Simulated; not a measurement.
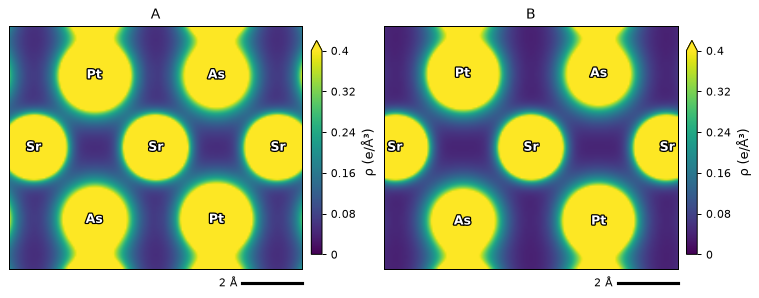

SrAsPt. The valence charge density (pseudo) of two cells that differ in size and shape, on the (110) plane of each (indices in the axes of the calculation cell), at one length scale and on one colour scale; one has 20.3 and the other 23.7 Å³ an atom.

Space group P6₃/mmc; a structure from a database of computed crystals, not necessarily the ambient phase.

Theory: DFT PBEsol, scalar-relativistic, plane waves, PAW.

Which is the denser cell? Describe the effect of the change.

Answer. Panel A is the smaller cell, by 14 % in volume. From the larger cell to the smaller, Sr–Pt goes from 3.34 to 3.15 Å, and the density at its midpoint from 0.13 to 0.17 e/Å³; Sr–As goes from 3.34 to 3.15 Å, and the density at its midpoint from 0.11 to 0.15 e/Å³; the pressure goes from −1.8 to 12 GPa.

Time and hardware: of two timed runs behind this (inputs of 6 atoms), the shorter took 7.8 s of wall time and the longer 23 s, on 2 threads of Intel Xeon 6975P-C (Granite Rapids). The hosts were shared with other jobs. The program was a development build.
